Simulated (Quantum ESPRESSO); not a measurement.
Run report: Te, relaxation of cell and atoms (part 4 of 4)

Continued. System: Te (3 atoms in the cell). Method: Kohn-Sham DFT of a periodic cell, PBEsol, PseudoDojo 0.4.1 SR PBEsol standard, no spin polarisation (Quantum ESPRESSO 7.5); cutoff 1088.45 eV, 7×7×5 k-mesh, fermi-dirac of 0.05 eV. The structure derives from an entry of the Crystallography Open Database.

Geometry of the input (Å; fractional positions):
```
4.4540  0.0000  0.0000
-2.2270  3.8573  0.0000
0.0000  0.0000  5.9240
Te 0.7310  0.7310  0.0000
Te -0.0000  0.2690  0.6667
Te 0.2690  0.0000  0.3333
```

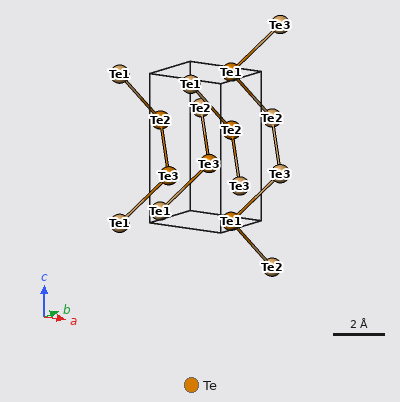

**Figure 1.** The structure as given in the input (ball-and-stick view of the cell of the calculation, seen slightly off an axis; neighbours outside the cell are drawn fainter; atoms are numbered from 1 in the order of the input).

## What the program printed, continued
```
          k = 0.0000 0.0000 0.1497 (  7838 PWs)   bands (ev):

   -27.5930 -27.5687 -27.5475 -27.5429 -27.5354 -27.4867 -27.4425 -27.4397
   -27.4383 -27.4183 -27.4126 -27.4125 -27.3873 -27.3850 -27.3757  -3.9352
    -1.8393   0.4983   6.5795   6.9625   7.3644   8.2135   8.4023   8.7425
    10.5194  10.5735  11.1064  14.0049  15.3751  15.6489  15.7378  16.4067
    16.7047

          k = 0.0000 0.0000 0.2993 (  7862 PWs)   bands (ev):

   -27.5982 -27.5550 -27.5501 -27.5467 -27.5236 -27.5053 -27.4423 -27.4410
   -27.4361 -27.4165 -27.4142 -27.4137 -27.3885 -27.3798 -27.3753  -3.5011
    -2.7928   1.4193   5.8821   7.1012   7.2496   8.5209   8.9084   8.9335
    10.0781  10.1342  10.3669  13.5631  14.9199  15.0274  17.0270  17.2462
    17.8148

          k = 0.0000 0.1701-0.0000 (  7836 PWs)   bands (ev):

   -27.5822 -27.5811 -27.5426 -27.5422 -27.5413 -27.4794 -27.4421 -27.4404
   -27.4382 -27.4188 -27.4126 -27.4119 -27.3987 -27.3799 -27.3742  -3.9175
    -0.7221  -0.6459   5.7594   6.4415   6.7618   8.6261   8.7920   9.3207
    10.3576  10.6596  11.1938  14.0687  14.7093  15.9249  16.3998  16.7799
    16.8593

          k = 0.0000 0.1701 0.1497 (  7852 PWs)   bands (ev):

   -27.5924 -27.5673 -27.5468 -27.5430 -27.5348 -27.4874 -27.4424 -27.4409
   -27.4370 -27.4184 -27.4132 -27.4122 -27.3948 -27.3829 -27.3722  -3.7730
    -1.7619   0.4091   5.9533   5.9797   6.8224   8.8598   8.9583   9.1411
    10.2481  10.2923  11.1643  13.5395  15.5499  15.7067  16.2626  17.0319
    17.1311

          k = 0.0000 0.1701 0.2993 (  7855 PWs)   bands (ev):

   -27.5981 -27.5542 -27.5492 -27.5464 -27.5227 -27.5050 -27.4424 -27.4418
   -27.4352 -27.4173 -27.4146 -27.4125 -27.3906 -27.3824 -27.3730  -3.3474
    -2.6699   1.1460   5.7281   6.4444   7.0132   7.9146   8.4883   8.7549
    10.3844  10.6784  11.6349  13.6452  14.7536  15.6552  16.6028  17.4289
    18.1683

          k = 0.0000 0.3403-0.0000 (  7850 PWs)   bands (ev):

   -27.5805 -27.5775 -27.5430 -27.5412 -27.5398 -27.4811 -27.4437 -27.4391
   -27.4369 -27.4185 -27.4140 -27.4118 -27.4079 -27.3805 -27.3683  -3.4532
    -0.9427  -0.5069   4.7949   5.5743   6.1751   7.7688   9.0442   9.1098
    10.4162  10.6836  12.0672  12.9506  15.4790  16.6106  17.5681  18.1293
    18.5615

          k = 0.0000 0.3403 0.1497 (  7835 PWs)   bands (ev):

   -27.5907 -27.5645 -27.5451 -27.5433 -27.5333 -27.4884 -27.4433 -27.4410
   -27.4353 -27.4188 -27.4132 -27.4125 -27.4038 -27.3842 -27.3664  -3.3091
    -1.6551   0.1599   4.5920   5.3108   6.2783   8.6983   8.8756   9.2792
    10.3404  10.8563  10.9162  12.7891  16.2121  16.9239  17.5208  17.8862
    18.6433

          k = 0.0000 0.3403 0.2993 (  7852 PWs)   bands (ev):

   -27.5977 -27.5528 -27.5469 -27.5460 -27.5207 -27.5043 -27.4435 -27.4422
   -27.4338 -27.4190 -27.4140 -27.4116 -27.3951 -27.3882 -27.3680  -2.9102
    -2.3747   0.4665   4.6975   5.7096   6.5676   7.8101   7.9385   8.9365
    10.9558  11.3189  11.7216  13.3718  15.8947  16.8385  17.0827  17.4960
    18.6435

          k = 0.0000 0.5104-0.0000 (  7846 PWs)   bands (ev):

   -27.5790 -27.5751 -27.5433 -27.5404 -27.5385 -27.4816 -27.4449 -27.4384
   -27.4360 -27.4184 -27.4151 -27.4134 -27.4114 -27.3815 -27.3655  -2.8377
    -1.4592  -0.3765   4.7110   5.1466   5.8413   6.2663   9.0401   9.1340
    10.3489  10.4359  12.3141  13.4048  17.0952  18.2791  18.8059  18.9153
    19.8749

          k = 0.0000 0.5104 0.1497 (  7820 PWs)   bands (ev):

   -27.5897 -27.5623 -27.5442 -27.5430 -27.5322 -27.4882 -27.4447 -27.4403
   -27.4344 -27.4192 -27.4142 -27.4115 -27.4092 -27.3847 -27.3645  -2.7049
    -1.7156  -0.2431   4.1698   5.0427   5.9874   7.7270   8.3901   8.4954
    10.7053  11.2805  12.1276  12.6229  17.0681  17.8786  18.5772  19.5120
    19.8361

          k = 0.0000 0.5104 0.2993 (  7849 PWs)   bands (ev):

   -27.5972 -27.5517 -27.5462 -27.5446 -27.5194 -27.5030 -27.4448 -27.4419
   -27.4329 -27.4201 -27.4139 -27.4109 -27.3997 -27.3909 -27.3653  -2.4288
    -2.0076  -0.3354   3.8324   5.7053   6.3003   7.3727   7.5768   9.4471
    10.3276  11.5362  12.2821  13.5613  15.3662  18.2479  18.3887  18.7177
    19.0113

          k = 0.1473 0.2552-0.0000 (  7823 PWs)   bands (ev):

   -27.5809 -27.5785 -27.5428 -27.5415 -27.5402 -27.4807 -27.4433 -27.4394
   -27.4373 -27.4186 -27.4137 -27.4117 -27.4058 -27.3797 -27.3701  -3.6023
    -0.7896  -0.6107   5.1065   5.3693   6.9285   7.8896   8.7745   8.7954
    10.8945  11.0611  11.5169  13.9234  14.0059  16.5532  17.2569  17.7453
    18.0892

          k = 0.1473 0.2552 0.1497 (  7847 PWs)   bands (ev):

   -27.5916 -27.5651 -27.5458 -27.5429 -27.5338 -27.4878 -27.4435 -27.4406
   -27.4358 -27.4185 -27.4142 -27.4115 -27.4017 -27.3813 -27.3702  -3.4665
    -1.6078   0.1191   5.2030   5.5770   6.6905   7.5719   8.3341   9.3927
    10.5087  11.2284  11.8473  13.7283  14.7386  16.1972  16.9198  17.3426
    18.1314

          k = 0.1473 0.2552 0.2993 (  7856 PWs)   bands (ev):

   -27.5980 -27.5531 -27.5480 -27.5456 -27.5216 -27.5041 -27.4435 -27.4418
   -27.4342 -27.4185 -27.4146 -27.4115 -27.3945 -27.3846 -27.3707  -3.0677
    -2.4264   0.6185   5.4045   5.8883   6.4822   7.1151   8.2177   9.0084
    10.4471  11.7552  12.2074  14.0180  14.9023  16.0078  16.6827  17.2844
    17.9968

          k = 0.1473 0.4253-0.0000 (  7830 PWs)   bands (ev):

   -27.5791 -27.5759 -27.5430 -27.5406 -27.5390 -27.4813 -27.4448 -27.4382
   -27.4364 -27.4183 -27.4152 -27.4124 -27.4112 -27.3795 -27.3677  -3.0407
    -1.1228  -0.5783   4.7579   5.0410   6.2867   7.0449   7.8751   8.2541
    11.3454  11.6294  12.6666  13.2237  15.0245  17.5714  18.5908  19.0229
    19.4948

          k = 0.1473 0.4253 0.1497 (  7828 PWs)   bands (ev):

   -27.5900 -27.5628 -27.5443 -27.5432 -27.5326 -27.4880 -27.4445 -27.4403
   -27.4346 -27.4191 -27.4143 -27.4115 -27.4082 -27.3833 -27.3660  -2.9086
    -1.5779  -0.2246   4.3144   5.2341   6.1197   7.0335   8.5110   8.9956
    10.7152  11.3670  12.1761  13.3513  15.4772  17.4859  18.2079  18.9617
    19.4745

          k = 0.1473 0.4253 0.2993 (  7834 PWs)   bands (ev):

   -27.5972 -27.5519 -27.5461 -27.5453 -27.5199 -27.5031 -27.4444 -27.4422
   -27.4330 -27.4199 -27.4137 -27.4112 -27.3990 -27.3899 -27.3660  -2.5620
    -2.1135  -0.0853   4.2559   5.3230   5.8767   7.1684   9.0226   9.4873
    10.3578  10.8261  12.3879  13.8263  16.0365  16.5652  16.7410  18.2975
    19.2209

          k = 0.1473 0.5955-0.0000 (  7824 PWs)   bands (ev):

   -27.5782 -27.5751 -27.5432 -27.5402 -27.5385 -27.4811 -27.4454 -27.4378
   -27.4361 -27.4182 -27.4159 -27.4150 -27.4110 -27.3795 -27.3670  -2.6040
    -1.5103  -0.5540   4.8793   5.1903   5.9297   6.0082   7.9402   7.9841
    11.4115  11.6290  12.9645  13.4814  16.6797  17.3898  18.9676  19.0557
    19.7352

          k = 0.1473 0.5955 0.1497 (  7832 PWs)   bands (ev):

   -27.5896 -27.5618 -27.5442 -27.5427 -27.5323 -27.4874 -27.4453 -27.4400
   -27.4341 -27.4193 -27.4148 -27.4111 -27.4106 -27.3830 -27.3660  -2.5172
    -1.5809  -0.5937   4.4464   4.9102   6.1391   6.8639   7.2622   9.1994
    10.5177  12.1703  12.6764  13.3758  16.5890  17.3682  17.8515  18.6497
    19.7238

          k = 0.1473 0.5955 0.2993 (  7830 PWs)   bands (ev):

   -27.5968 -27.5512 -27.5463 -27.5443 -27.5194 -27.5022 -27.4450 -27.4422
   -27.4325 -27.4205 -27.4136 -27.4109 -27.4013 -27.3911 -27.3648  -2.3123
    -1.7767  -0.6367   3.9270   5.0602   5.6524   7.5394   8.7023   8.9990
    10.8747  11.1013  12.2164  14.0180  15.3495  17.7103  17.9994  18.5742
    18.6839

          k = 0.2947 0.5104-0.0000 (  7822 PWs)   bands (ev):

   -27.5774 -27.5757 -27.5430 -27.5398 -27.5390 -27.4806 -27.4458 -27.4372
   -27.4364 -27.4178 -27.4166 -27.4157 -27.4107 -27.3760 -27.3703  -2.5413
    -1.2341  -0.9226   5.1090   5.1127   6.2488   6.5746   6.8845   6.8876
    12.5038  12.7873  12.8976  14.4217  14.8130  16.8546  18.2577  19.2800
    19.4786

          k = 0.2947 0.5104 0.1497 (  7835 PWs)   bands (ev):

   -27.5893 -27.5618 -27.5438 -27.5429 -27.5324 -27.4870 -27.4455 -27.4400
   -27.4339 -27.4194 -27.4149 -27.4115 -27.4108 -27.3819 -27.3668  -2.4485
    -1.4466  -0.7843   4.4654   5.0911   5.6562   6.6207   7.7459   8.3119
    11.6478  12.0967  12.8527  14.6019  14.9536  16.9411  18.1751  18.8938
    19.0776

          k = 0.2947 0.5104 0.2993 (  7822 PWs)   bands (ev):

   -27.5964 -27.5511 -27.5458 -27.5447 -27.5194 -27.5021 -27.4447 -27.4426
   -27.4322 -27.4207 -27.4131 -27.4113 -27.4021 -27.3915 -27.3641  -2.1981
    -1.8024  -0.6481   4.2704   4.5478   4.9116   8.1018   9.1803   9.6565
    10.2588  10.9975  11.7309  15.0793  15.6399  16.5643  16.9316  18.0333
    18.8050

          k = 0.0000 0.1701-0.1497 (  7852 PWs)   bands (ev):

   -27.5927 -27.5672 -27.5469 -27.5428 -27.5348 -27.4872 -27.4429 -27.4403
   -27.4371 -27.4183 -27.4138 -27.4116 -27.3952 -27.3792 -27.3754  -3.7760
    -1.7385   0.3530   5.8321   6.7419   7.0253   7.9618   8.2959   8.4961
    10.9413  11.0632  11.5567  14.2065  15.0047  15.4012  15.8133  16.4252
    16.6739

          k = 0.0000 0.1701-0.2993 (  7855 PWs)   bands (ev):

   -27.5982 -27.5542 -27.5494 -27.5462 -27.5229 -27.5048 -27.4429 -27.4413
   -27.4353 -27.4172 -27.4151 -27.4122 -27.3912 -27.3789 -27.3758  -3.3543
    -2.6569   1.1107   5.8424   6.8961   7.1143   7.6032   7.9490   8.2728
    10.8503  11.2659  11.4754  14.0655  14.6293  15.3505  16.3014  17.2565
    17.8819

          k = 0.0000 0.3403-0.1497 (  7835 PWs)   bands (ev):

   -27.5917 -27.5641 -27.5457 -27.5424 -27.5336 -27.4875 -27.4442 -27.4401
   -27.4355 -27.4184 -27.4150 -27.4109 -27.4036 -27.3786 -27.3723  -3.3345
    -1.4639  -0.1770   5.3676   5.9974   6.4052   6.6852   8.1222   8.3777
    11.1331  11.6924  12.7953  13.7905  15.2487  15.9487  16.4605  17.3413
    17.3922

          k = 0.0000 0.3403-0.2993 (  7852 PWs)   bands (ev):

   -27.5981 -27.5526 -27.5481 -27.5449 -27.5214 -27.5031 -27.4443 -27.4414
   -27.4338 -27.4188 -27.4149 -27.4109 -27.3962 -27.3838 -27.3714  -2.9681
    -2.2643   0.3031   5.1860   6.3362   6.4968   7.2821   7.3806   7.8656
    11.5431  12.0998  12.5014  14.3433  14.9301  15.7792  16.5507  17.4165
    17.5024

          k = 0.0000 0.5104-0.1497 (  7820 PWs)   bands (ev):

   -27.5904 -27.5621 -27.5448 -27.5422 -27.5325 -27.4875 -27.4451 -27.4400
   -27.4344 -27.4190 -27.4150 -27.4109 -27.4089 -27.3826 -27.3670  -2.7664
    -1.4235  -0.6038   4.7954   5.2044   6.0363   6.5819   8.2138   8.3497
    10.9057  11.5262  12.9600  13.1768  16.1966  17.6199  18.2143  18.6604
    18.7680

          k = 0.0000 0.5104-0.2993 (  7849 PWs)   bands (ev):

   -27.5974 -27.5515 -27.5470 -27.5440 -27.5199 -27.5021 -27.4452 -27.4416
   -27.4329 -27.4200 -27.4143 -27.4105 -27.4000 -27.3893 -27.3667  -2.5313
    -1.7887  -0.5291   4.0582   5.9725   6.2697   7.2018   7.4637   8.2717
    11.5389  11.7764  12.4044  14.0010  14.7058  17.7215  17.9490  18.1662
    18.7517

          k =-0.1473 0.4253-0.1497 (  7828 PWs)   bands (ev):

   -27.5905 -27.5627 -27.5448 -27.5425 -27.5328 -27.4875 -27.4449 -27.4401
   -27.4346 -27.4189 -27.4150 -27.4109 -27.4080 -27.3811 -27.3684  -2.9394
    -1.3737  -0.5004   4.8164   5.3966   6.1289   6.6407   7.4789   9.3982
    10.3998  11.9805  13.1014  13.7282  15.0206  16.7020  17.5084  18.4692
    19.2298

          k =-0.1473 0.4253-0.2993 (  7834 PWs)   bands (ev):

   -27.5974 -27.5518 -27.5470 -27.5445 -27.5203 -27.5025 -27.4447 -27.4419
   -27.4330 -27.4199 -27.4141 -27.4108 -27.3992 -27.3885 -27.3672  -2.6286
    -1.9860  -0.2098   4.6319   5.1920   5.7983   7.5131   8.3348   8.5513
    11.2224  11.6919  12.2293  14.5247  14.9243  15.7728  17.8529  18.4603
    18.6995

     the Fermi energy is     9.8998 ev

!    total energy              =    -628.07532214 Ry
     estimated scf accuracy    <          9.7E-13 Ry
     smearing contrib. (-TS)   =      -0.00003448 Ry
     internal energy E=F+TS    =    -628.07528766 Ry

     The total energy is F=E-TS. E is the sum of the following terms:
     one-electron contribution =    -274.98178102 Ry
     hartree contribution      =     154.86304074 Ry
     xc contribution           =    -146.26133304 Ry
     ewald contribution        =    -361.69521433 Ry

     convergence has been achieved in   9 iterations

     Forces acting on atoms (cartesian axes, Ry/au):

     atom    1 type  1   force =    -0.00000413   -0.00000716   -0.00000000
     atom    2 type  1   force =    -0.00000413    0.00000716   -0.00000000
     atom    3 type  1   force =     0.00000826    0.00000000   -0.00000000

     Total force =     0.000014     Total SCF correction =     0.000000

     Computing stress (Cartesian axis) and pressure

          total   stress  (Ry/bohr**3)                   (kbar)     P=       -0.05
  -0.00000027  -0.00000000   0.00000000           -0.04       -0.00        0.00
  -0.00000000  -0.00000027   0.00000000           -0.00       -0.04        0.00
   0.00000000   0.00000000  -0.00000048            0.00        0.00       -0.07

=------------------------------------------------------------------------------=
   JOB DONE.
=------------------------------------------------------------------------------=
```

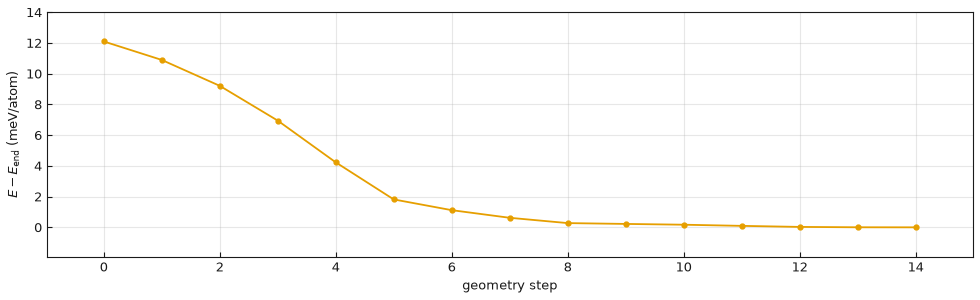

**Figure 2.** Progress of the relaxation, step by step (steps are counted from 0).

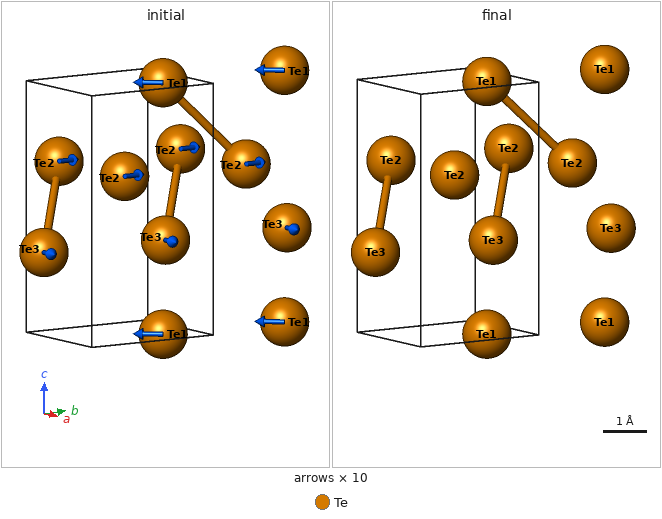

**Figure 3.** Before (left) and after (right) the relaxation, at one scale (ball-and-stick view of the cell of the calculation, repeated 1 × 2 × 1, seen at an oblique angle). The blue arrows give the displacements (without the part carried along by the change of the cell), magnified 10 times. The largest moves relative to the cell, 0.073 Å, are those of Te1, Te2 and Te3. The volume changes by −5.5 %, with a = b 4.454 → 4.319 Å (−3.0 %), c 5.924 → 5.952 Å (+0.5 %). Among the contacts that change: Te1–Te2 2.865 → 2.917 Å. The space group stays P3_121 (No. 152). Over 14 geometry steps the energy falls by 12.1 meV per atom. The largest force component goes from 0.15 to 0.0002 eV/Å. (Atoms are counted from 1 in the order of the input.)

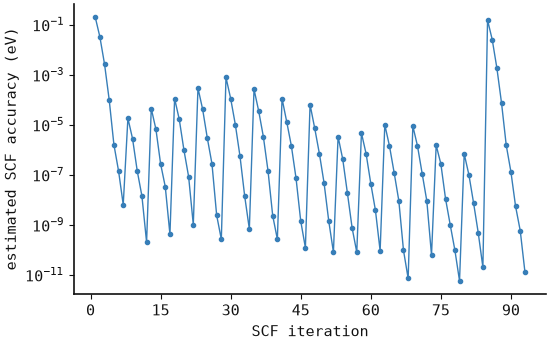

**Figure 4.** Convergence of the self-consistent field: estimated SCF accuracy against the iteration. The field takes 93 iterations in all.

Cost: the PBEsol cell relaxation behind this (3 atoms in its input) took 28 min on one thread of Arm Neoverse V1. Launch command: `OMP_NUM_THREADS=1 pw.x -in pw.in > pw.out`. The host was shared, so the time is rough.
